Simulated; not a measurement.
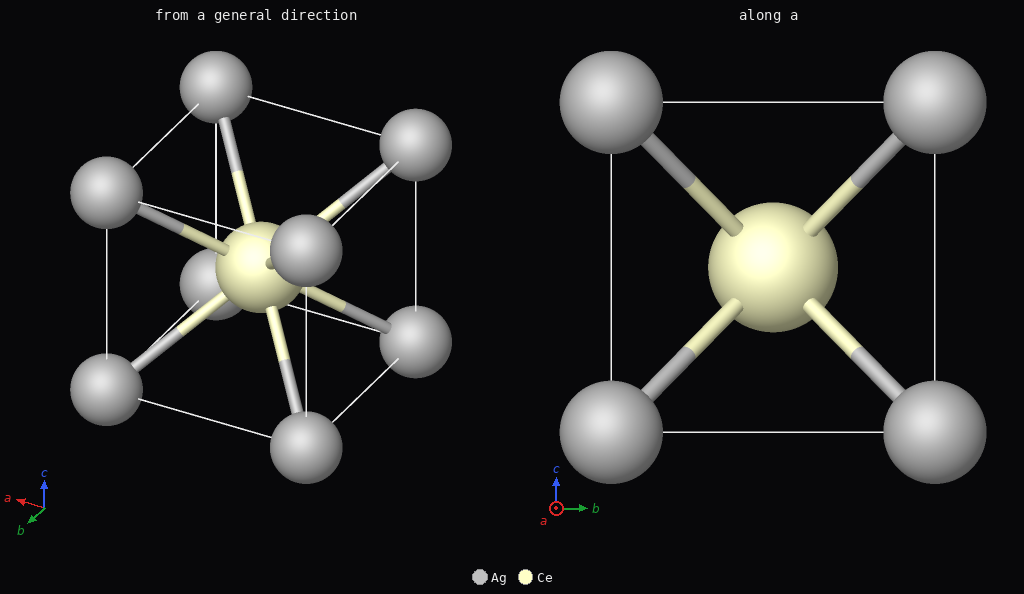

The structure above is drawn in ball-and-stick style and viewed from a general direction and along the a axis. Lines trace the edges of the unit cell.

Size of the cell: a = 3.739 Å, b = 3.739 Å, c = 3.811 Å, α = 90.00°, β = 90.00°, γ = 90.00°.

Bond cut-offs: Ag–Ce up to 3.65 Å (cut-off distances).

> Find the formula by counting the atoms in the cell.

CeAg. The cell holds 1 Ce, 1 Ag, counting shared atoms by their share.

> How many neighbours does Ce have, and of what kind?

Each Ce has eight Ag in a cubic arrangement at about 3.3 Å.

> Describe the bonded network.

The bonds build a three-dimensional framework.

> If the small displacements are ignored, what structure is it?

Strictly the space group is P4/mmm (No. 123, within 0.01 Å). It is a distorted form of a primitive cubic structure, space group Pm-3m (No. 221) within 0.25 Å: caesium chloride (CsCl, B2) type.

Its origin is a structure as deposited in the Crystallography Open Database. Earlier steps of the study may have refined or changed the cell and positions. It was the input of a calculation with the program.

Run time: the run behind this (2 atoms in its input) needed 42 s on 2 threads (processor not recorded). The program was a development build.
